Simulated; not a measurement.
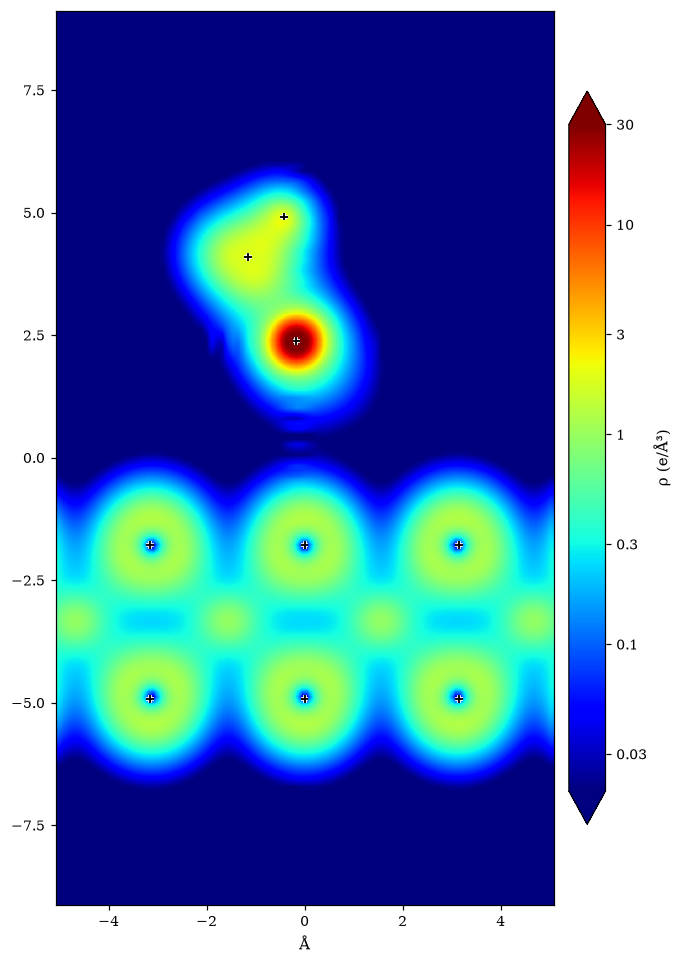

The valence pseudo-density on a plane through atoms (crosses mark nuclei in the plane).

Level of theory: DFT PBE+D3(BJ), scalar-relativistic, plane waves, PAW.

Candidates:
A. Te2W (slab), a = 3.44 Å, b = 3.44 Å, c = 32.00 Å, α = 90.00°, β = 90.00°, γ = 120.00°. Changed on purpose from its base cell (biaxial strain -0.020, atoms relaxed).
B. C, a = 2.47 Å, b = 2.47 Å, c = 10.05 Å, α = 90.00°, β = 90.00°, γ = 120.00°. Space group R-3m.
C. GaMo9H9C3S18 (slab), a = 9.46 Å, b = 9.46 Å, c = 25.55 Å, α = 90.00°, β = 90.00°, γ = 120.00°. Computed without spin polarisation.

Which candidate gave the map?

Candidate C: GaMo9H9C3S18 on the (100) plane of the calculation cell, a cut from vacuum to vacuum, which holds S, Ga, C and H. C–H (1.10 Å): ρ at the midpoint is about 1.8 e/Å³. Ga–C (1.98 Å): the density is about 0.79 e/Å³ at the midpoint.

Timing: 3 timed runs behind this (inputs of 2 to 40 atoms) took 23 s to 9.7 min of wall time each, on 1 to 8 threads of various Arm Neoverse and Intel Xeon processors. The hosts were shared, and the program was a development build.
